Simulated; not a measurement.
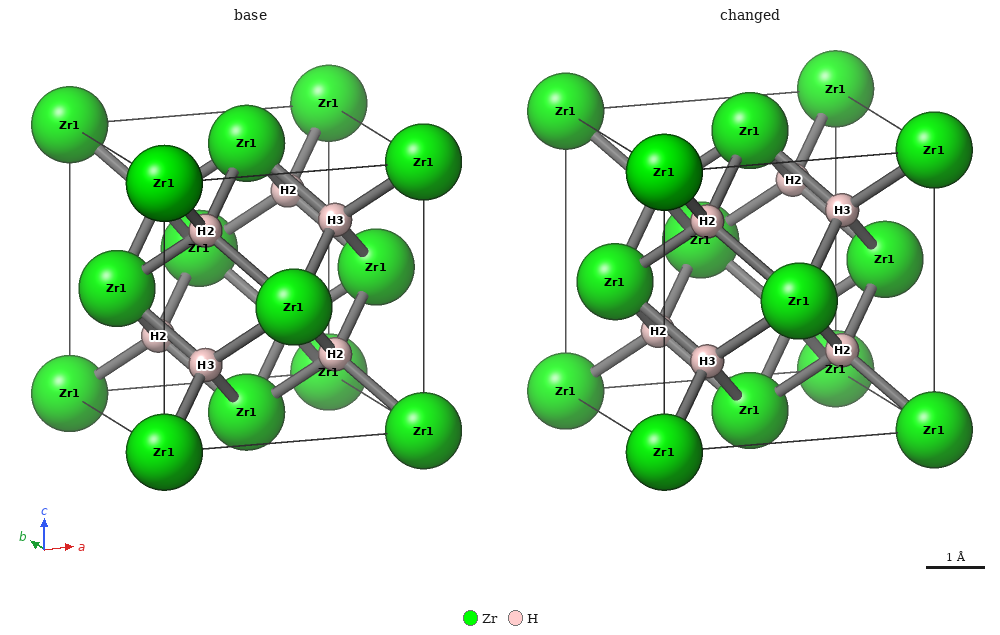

Left: a symmetric starting cell of ZrH₂. Right: the same structure after one change, at the same scale. Style: ball-and-stick. Shown: the conventional cell (4 times the calculation's cell), slightly off an axis. Lengths and directions refer to the drawn axes.

Theory: DFT r2SCAN, scalar-relativistic, plane waves, PAW. Set-up: plane-wave cutoff 500 eV; k-point mesh 16 × 16 × 16; occupations gaussian; smearing width 0.1 eV; no spin polarisation.

What distinguishes the right structure from the left one?

Answer. All lengths are scaled by +4.1 % (volume +12.9 %), the atoms keeping their fractional coordinates. No relaxation follows. The starting cell wasn't computed here and needn't be at equilibrium, so the pressure needn't be due to the change alone.

And its effect?

Answer. Near-neighbour distances before and after: H–Zr 2.086 → 2.173 Å. The space group stays Fm-3m (No. 225). The pressure is −14.3 GPa (not all of it need come from the change, since the unchanged cell can be under pressure at this level too). All forces vanish by symmetry.

The r2SCAN single point behind this (3 atoms in its input) took 21 s of wall time on one thread (processor not recorded). Command: `dft run input.yaml --threads 1 --pin off --max-ram 1331MiB --backend cpu --events-out ev --progress --plain --runs-dir out`. The program was a development build.
